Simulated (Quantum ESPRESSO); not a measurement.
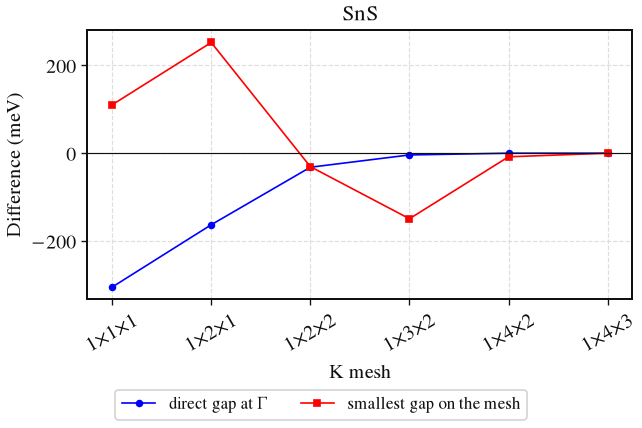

Gaps of SnS, space group Pnma, 8 atoms in the cell (a = 11.20 Å, b = 3.99 Å, c = 4.33 Å, α = 90.00°, β = 90.00°, γ = 90.00°) as the k mesh is raised, all else fixed. The plot shows differences from the last run. Method: PBE, PseudoDojo 0.4.1 SR PBE standard, no spin polarisation, no spin-orbit coupling, 980 eV cutoff, Methfessel-Paxton smearing of 0.1 eV (Quantum ESPRESSO 7.5).

> How well are these gaps converged with the k mesh?

The direct gap at Γ starts −305 meV from the last run and stays within 10 meV of it from 1×3×2 on. The smallest gap on the mesh also hangs on how near the points fall to the band edges: over the last three meshes it lies between 0.861 and 1.010 eV, so it isn't settled to 10 meV.

```csv
k mesh,direct gap at Γ (eV),smallest gap on the mesh (eV)
1×1×1,1.121,1.121
1×2×1,1.263,1.263
1×2×2,1.394,0.980
1×3×2,1.422,0.861
1×4×2,1.426,1.002
1×4×3,1.426,1.010
```

This smearing can shift energies of a crystal with a gap. Spin-orbit coupling is left out, which matters for Sn. LDA, GGA and most meta-GGA functionals understate gaps.

Cost: 6 timed runs behind this (PBE single point; inputs of 8 atoms) needed 14 to 77 s of wall time each (median 52 s), on one thread of Arm Neoverse V2. Launch command: `OMP_NUM_THREADS=1 pw.x -in pw.in > pw.out`. The hosts were shared, so the times are rough.
